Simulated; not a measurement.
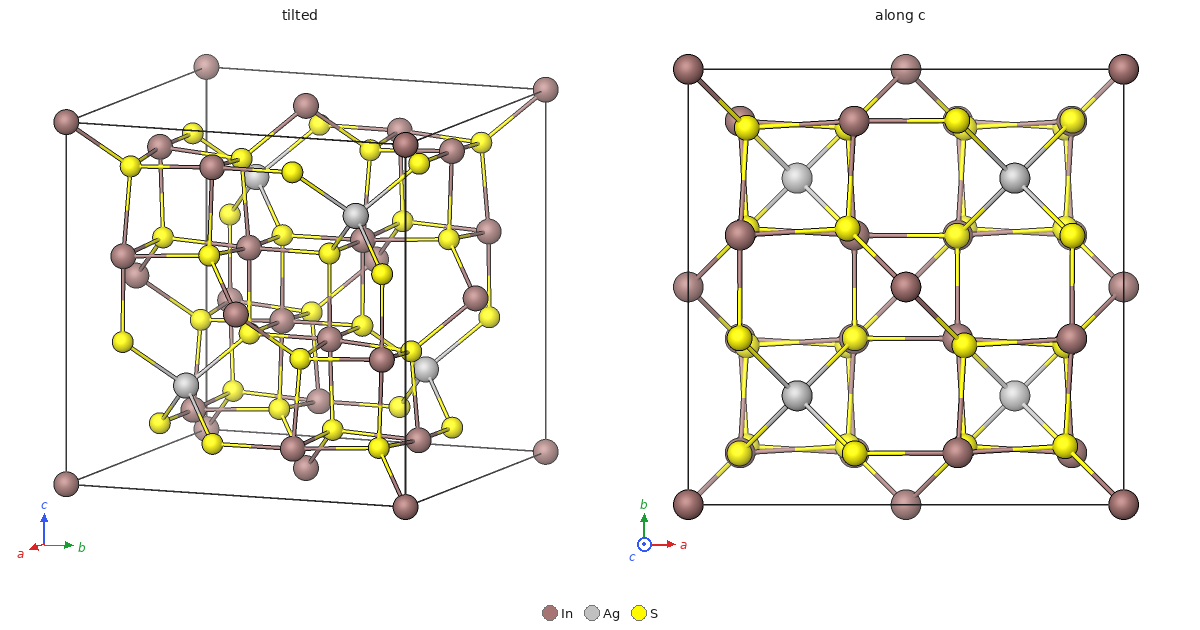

A ball-and-stick rendering, viewed slightly off an axis and along the c axis. The wireframe shows the conventional unit cell.

Connected in the drawing: Ag–S up to 3.17 Å, In–S up to 3.21 Å (cut-off distances).

The composition is In5AgS8.

**What lies around Ag?**

Four S in a tetrahedral arrangement.

**How far does the bonding extend?**

The bonds build a three-dimensional framework.

Provenance: a structure listed in the Materials Project. Relaxation method: unnamed code, DFT PBE, scalar-relativistic, plane waves, PAW.

Timing: the PBE cell relaxation behind this took 1.8 min (wall time) on one thread of Intel Xeon Platinum 8559C (Emerald Rapids). Shared host; development build.
